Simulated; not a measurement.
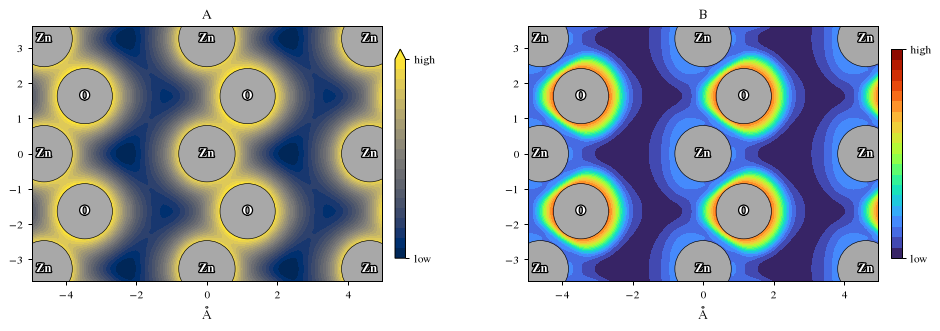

ZnO: 2 fields on the (101) plane of the conventional cell, with unlabelled colour scales. Grey discs cover the atomic cores.

Space group F-43m; started from the measured structure prototype, which need not be the ambient phase.

Method: DFT, PBE, plane waves, PAW.

```
CELL_PARAMETERS angstrom
4.61868 0.00000 0.00000
0.00000 0.00000 -4.61868
0.00000 4.61868 0.00000
ATOMIC_POSITIONS crystal
Zn 0.50000 0.50000 0.00000
Zn 0.00000 0.50000 0.50000
Zn 0.00000 0.00000 0.00000
Zn 0.50000 0.00000 0.50000
O 0.25000 0.75000 0.25000
O 0.75000 0.75000 0.75000
O 0.75000 0.25000 0.25000
O 0.25000 0.25000 0.75000
```

Which field does each panel show? The fields are: electron localisation function and valence pseudo-density.

Answer. Panel A: valence pseudo-density. Panel B: electron localisation function. From the grid: Zn–O (2.00 Å): the density is about 0.57 e/Å³ at the midpoint; the ELF peaks at about 0.85 in the valence shell of O, 0.6 Å from its nucleus, and is about 0.25 at the midpoint; no shared electron pair shows on this line.

The PBE relaxation behind this (2 atoms in its input) took 2.5 s (wall time) on 2 threads of Arm Neoverse V1. Launch command: `dft run input.yaml --threads 2 --pin off --max-ram 2211MiB --backend cpu --events-out ev --progress --plain --runs-dir out`. The host was shared, and the program was a development build.
